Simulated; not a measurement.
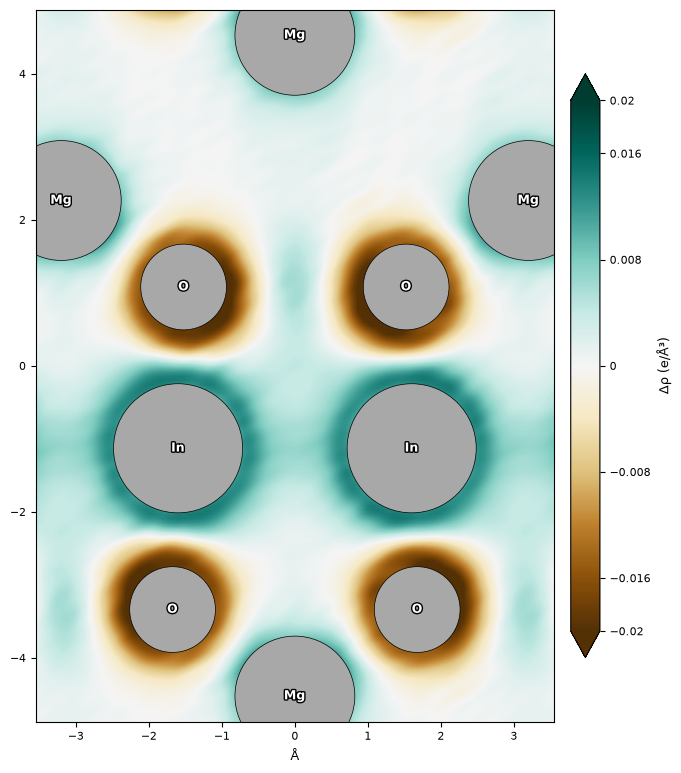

MgIn₂O₄. Difference of the valence pseudo-densities of two functionals at the same geometry, on the (011̄) plane of the calculation cell: one of PBE and r2SCAN less the other.

Both computed with an electronic-structure code (plane waves, PAW), on the same k-point mesh. Grey discs cover the atomic cores.

**Which was subtracted from which, and what does the map show?**

It is PBE less r2SCAN. Against r2SCAN, PBE gives more density around In (+0.012 e/Å³ on average at 1.1 Å from the nucleus), less density around O (−0.015 e/Å³ on average at 0.7 Å from the nucleus) and a change of +0.009 e/Å³ at the midpoint of In–O.

Timing: of two timed runs behind this (inputs of 14 atoms), the shorter took 28 s of wall time and the longer 53 s, on 4 threads of AMD EPYC (Zen 3). The hosts were shared, and the program was a development build.
